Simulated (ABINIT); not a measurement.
System: GaSe, space group P6_3/mmc (No. 194).

Structure:
```xyz
8
Lattice="3.7420 0.0000 0.0000 -1.8710 3.2407 0.0000 0.0000 0.0000 15.9190" Properties=species:S:1:pos:R:3 pbc="T T T"
Se    1.8710    1.0802    6.3676
Se    0.0000    2.1604   14.3271
Se    1.8710    1.0802    1.5919
Se    0.0000    2.1604    9.5514
Ga    1.8710    1.0802   13.1013
Ga    0.0000    2.1604    5.1418
Ga    1.8710    1.0802   10.7772
Ga    0.0000    2.1604    2.8177
```

Calculation (ABINIT 10.8.3): plane-wave DFT, no spin polarisation; energies at scaled volumes of the given cell, shape and fractions fixed, counted from the fit's minimum, third-order Birch-Murnaghan fit. Level: PBE.

```tsv
setting	value
k mesh	8×8×2
occupations	Fermi–Dirac
smearing width	0.05 eV
potentials	JTH PAW PBE v2.0
wave cutoff	462.6 eV
program settings	ecut fine grid 925.187 eV
```

What does the calculation give for the energy and pressure against volume? The volume takes the values 22.68, 23.17, 23.65, 24.13, 24.61, 25.10, 25.58 Å³/atom.

A third-order Birch–Murnaghan fit gives V0 = 25.37 Å³/atom, B0 = 54.4 GPa and B′ = 4.2. The energy falls from 58.73 meV/atom at volume 22.68 Å³/atom to 0.30 meV/atom at 25.58 Å³/atom. The pressure falls from 7.66 GPa at volume 22.68 Å³/atom to −0.49 GPa at 25.58 Å³/atom, and changes sign near 25.35 Å³/atom.

```json
{"volume (Å³/atom)": "22.68", "energy (meV/atom)": "58.73", "pressure (GPa)": "7.66"}
{"volume (Å³/atom)": "23.17", "energy (meV/atom)": "38.11", "pressure (GPa)": "5.92"}
{"volume (Å³/atom)": "23.65", "energy (meV/atom)": "22.46", "pressure (GPa)": "4.35"}
{"volume (Å³/atom)": "24.13", "energy (meV/atom)": "11.19", "pressure (GPa)": "2.94"}
{"volume (Å³/atom)": "24.61", "energy (meV/atom)": "4.10", "pressure (GPa)": "1.68"}
{"volume (Å³/atom)": "25.10", "energy (meV/atom)": "0.48", "pressure (GPa)": "0.54"}
{"volume (Å³/atom)": "25.58", "energy (meV/atom)": "0.30", "pressure (GPa)": "-0.49"}
```

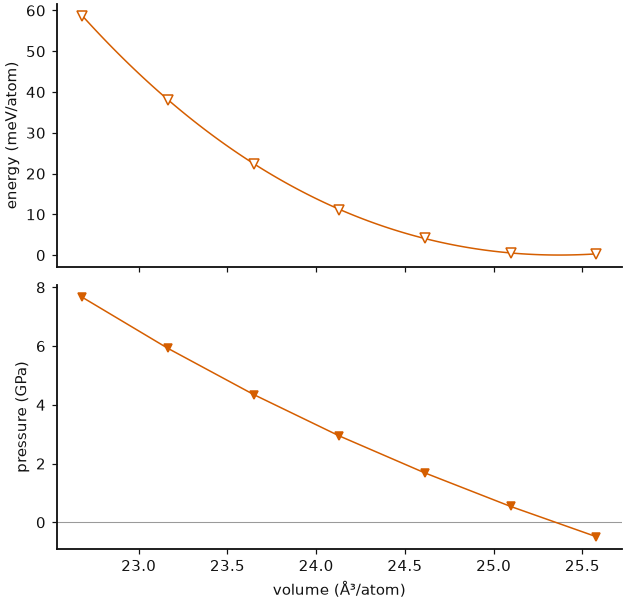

Limits of the calculation: pressures at fixed basis lie under the slope of the energies; the atomic fractions, and in a volume scan the shape, are frozen while scaling, which makes layered, chain and framework solids too stiff.

Run time: the PBE equation of state behind this (8 atoms in its input) took 7.1 min of wall time on 4 MPI ranks of Arm Neoverse V2. Command: `mpirun --bind-to none -np 4 abinit run.abi > log 2>&1`. The host was shared, so the time is rough.
